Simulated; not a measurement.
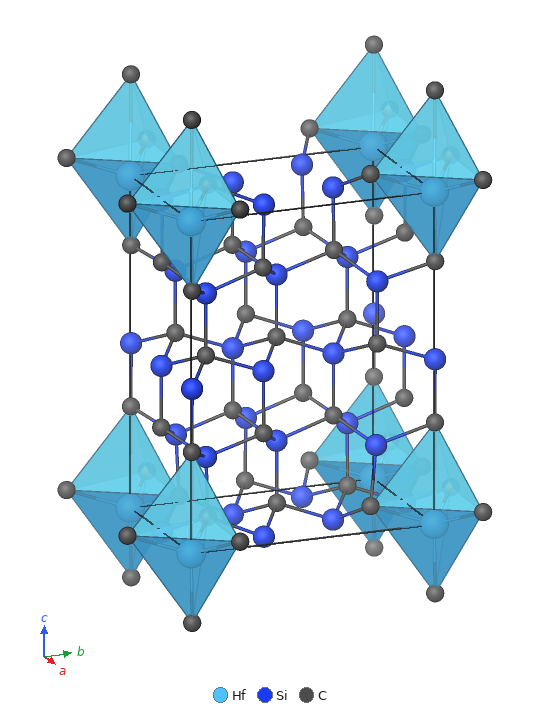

Crystal structure, polyhedral style, seen slightly off an axis. The outline marks the cell (the run's own, in a reduced setting). Some atoms of the next cells are drawn as well.

The cell is given by a = 6.15 Å, b = 8.14 Å, c = 10.10 Å, α = 90.00°, β = 90.00°, γ = 100.89°.

The composition is HfSi23C24.

Question: How is Si coordinated?

Answer: Four C in a distorted tetrahedral arrangement at about 1.8 to 1.9 Å.

Question: What is the topology of the bonding, in broad terms?

Answer: The bonds build a three-dimensional framework.

It derives from a structure as deposited in the Crystallography Open Database, repeated into a supercell with a point defect put in. The atoms were relaxed in a fixed cell with DFT, PBE, plane-wave PAW, scalar-relativistic.

At this level of theory the cell isn't at rest (compressed, at 8 GPa), so its distances can differ from those at equilibrium, the more so the softer the solid.

Cost: the run behind this (48 atoms in its input) took 11 min on one thread of Arm Neoverse V2, with a peak memory of 1.5 GiB. The host was shared, so the time is rough. The program was a development build.
